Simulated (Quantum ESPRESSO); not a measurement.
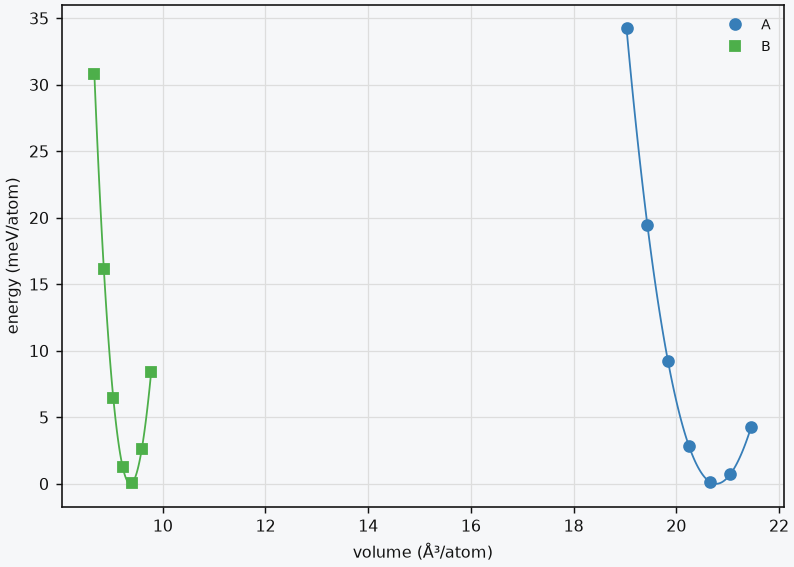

The figure compares two calculations of the energy against volume, each curve from its own zero. The first is for MgSe, space group Fm-3m (No. 225).

The cell holds 2 atoms.

Computed with Quantum ESPRESSO 7.5: plane-wave DFT, no spin polarisation; energies at scaled volumes of the given cell, shape and fractions fixed, counted from the fit's minimum, third-order Birch-Murnaghan fit. Level: r2SCAN.

```json
{"setting": "k mesh", "value": "6×6×6"}
{"setting": "occupations", "value": "Fermi–Dirac"}
{"setting": "smearing width", "value": "0.05 eV"}
{"setting": "potentials", "value": "SG15 PBE 1.2"}
{"setting": "wave cutoff", "value": "952.4 eV"}
{"setting": "density cutoff", "value": "3810 eV"}
```

In the second, Se is replaced by O on all its sites, which gives MgO in the same structure. The second calculation uses wave cutoff 1197.301 eV and k mesh 8×8×8.

Q: Which of A and B is the second calculation, and what did the change do?

A: B. The equilibrium volume falls from 20.78 to 9.37 Å³/atom (−55 %) and the bulk modulus rises from 64.6 to 165.0 GPa (+155 %).

For both, limits of the calculation: potentials made for another functional.

V0 and the bulk modulus come from third-order Birch–Murnaghan fits.

Time and hardware: of two timed runs behind this (r2SCAN equation of state; inputs of 2 atoms), the shorter took 8.2 min of wall time and the longer 8.5 min, on 2 MPI ranks of AMD EPYC 7R43 (Zen 3) or Intel Xeon 6975P-C (Granite Rapids). Launch command: `OMP_NUM_THREADS=1 mpirun -n 2 pw.x -nk 2 -in pw.in > pw.out`. The hosts were shared with other jobs.
